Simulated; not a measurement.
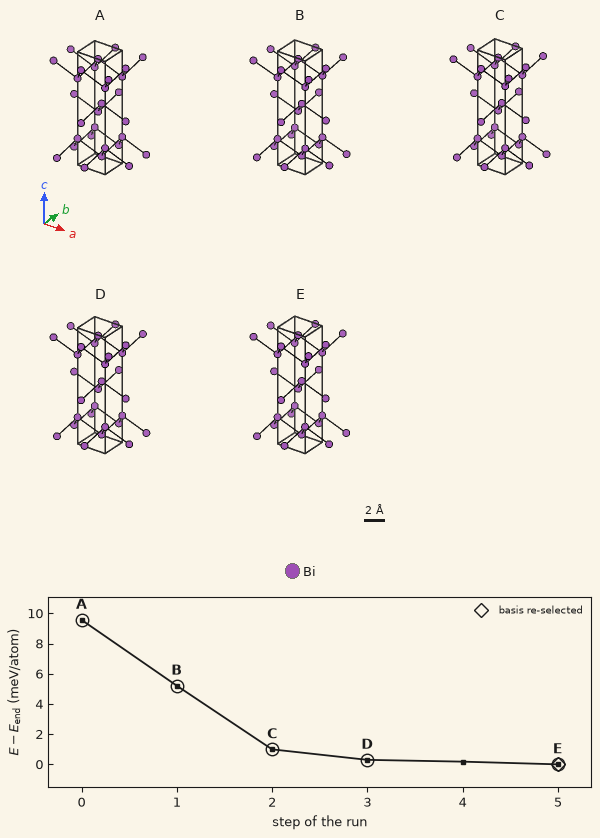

Frames of a relaxation of a crystal of Bi (set up in R-3m), marked on the history of the run. The picture is a ball-and-stick view of the conventional cell (3 times the calculation's cell), seen slightly off an axis. Lengths and directions refer to the drawn axes.

The run lets cell and atoms move.

Theory: Kohn-Sham DFT of a periodic cell, PBE0, built-in PAW.

Input file:
```yaml
crystal:
  lattice:
    - [2.2675, 1.3091417354, 3.938]
    - [-2.2675, 1.3091417354, 3.938]
    - [0.0, -2.6182834708, 3.938]
  atoms:
    - { symbol: Bi, position: [0.766, 0.766, 0.766] }
    - { symbol: Bi, position: [0.234, 0.234, 0.234] }
hamiltonian:
  xc: pbe0
  pseudopotentials: { kind: paw }
kpoints:
  mp_grid: { grid: [4, 4, 4] }
scf:
  occupations: { method: fermi_dirac, width: 0.05 }
output:
  forces: true
  stress: true
  eigenvalues: true
  write_density: true
  write_potential: true
  elf: true
  volumetric_format: npy
relax:
  f_tol: 0.01
  max_steps: 40
  cell: { stress_tol: 0.05 }
```

Q: Describe the path.

A: The largest moves relative to the cell, 0.048 Å, are those of Bi atoms. Cell: a = b 4.535 → 4.534 Å (0.0 %), c 11.814 → 12.187 Å (+3.2 %). Volume +3.1 %. Some distances before and after: Bi–Bi 3.064 → 3.040 Å. The space group stays R-3m (No. 166). Over 4 accepted moves (5 points after the start) the energy falls by 9.6 meV per atom. Largest force component: 0.33 eV/Å at the start, 0.0016 eV/Å at the end. Pressure: 0.27 GPa at the start and 0.02 GPa at the end. The SCF was repeated once at an unchanged geometry on a basis and grid sized afresh for the cell, which shifted the energy by 0.2 meV per atom at most. Energy changes below include the shifts from bases selected anew. From step 0 to 1: Bi atoms move most (0.06 Å), volume +1.6 %, energy −4.4 meV per atom. From step 1 to 2: Bi atoms move most (0.02 Å), volume +0.7 %, energy −4.2 meV per atom. From step 2 to 3: volume +0.7 %, energy −0.7 meV per atom. From step 3 to 5: energy −0.3 meV per atom.

The PBE0 cell relaxation behind this (2 atoms in its input) took 81 s (wall time) on one NVIDIA H100 GPU, with 2 threads of AMD EPYC 7R13 (Zen 3). The host was shared, and the program was a development build.
